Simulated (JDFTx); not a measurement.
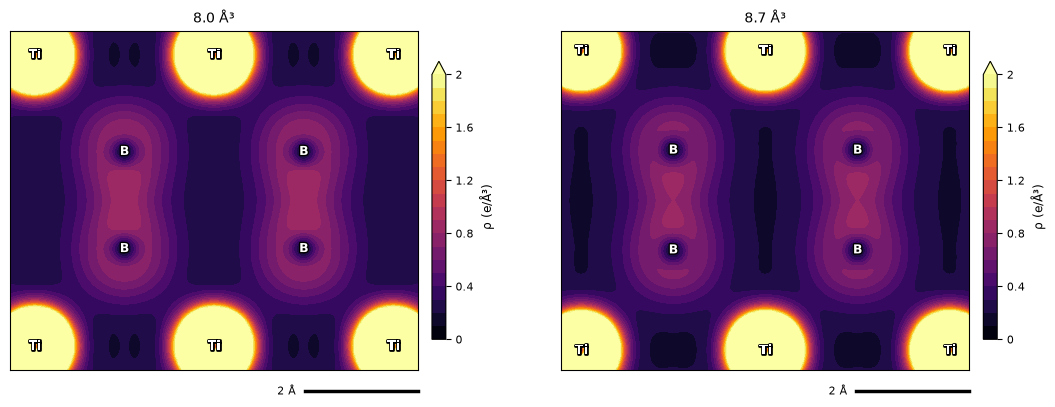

TiB2. The valence pseudo-density of cells scaled evenly to different volumes (given per atom above each panel), on the (110) plane of each (indices in the axes of the cell below), at one length scale and on one colour scale.

Level of theory: JDFTx 1.7.0 (patched build), Kohn-Sham DFT of a periodic cell, PBE, PseudoDojo-SR-PBE-0.5-standard.

The largest cell:

```cif
data_structure
_symmetry_space_group_name_H-M 'P 1'
_symmetry_Int_Tables_number 1
_cell_length_a 3.0493
_cell_length_b 3.0493
_cell_length_c 3.2498
_cell_angle_alpha 90.000
_cell_angle_beta 90.000
_cell_angle_gamma 120.000
_cell_volume 26.17
loop_
_atom_site_label
_atom_site_type_symbol
_atom_site_fract_x
_atom_site_fract_y
_atom_site_fract_z
_atom_site_occupancy
Ti1 Ti 0.00000 0.00000 0.00000 1
B1 B 0.66667 0.33333 0.50000 1
B2 B 0.33333 0.66667 0.50000 1
```

| volume (Å³/atom) | B–B contact in the plane (Å) | ρ at its midpoint (e/Å³) | pressure (GPa) | 
| --- | --- | --- | --- |
| 8.04 | 1.713 | 0.867 | 18.0 | 
| 8.38 | 1.737 | ? | ? | 
| 8.72 | 1.761 | 0.800 | −4.7 | 

Estimate the missing row, and compare with the calculation.

Over the known rows ln ρ falls by 1.68 per Å of B–B distance (the line through the two), which gives 0.833 e/Å³ at 1.737 Å; the calculation gives 0.831 e/Å³. For the pressure, a straight line in volume between the neighbouring rows gives 6.6 GPa; the calculation gives 5.6, lower because pressure rises ever faster on compression.

Timing: 3 timed runs behind this (PBE equation of state; inputs of 3 atoms) took 1.9 to 2 min of wall time each, on one thread of Arm Neoverse V1. Launch command: `jdftx -c 1 -i TiB2.in -o TiB2.out`. The hosts were shared, so the times are rough.
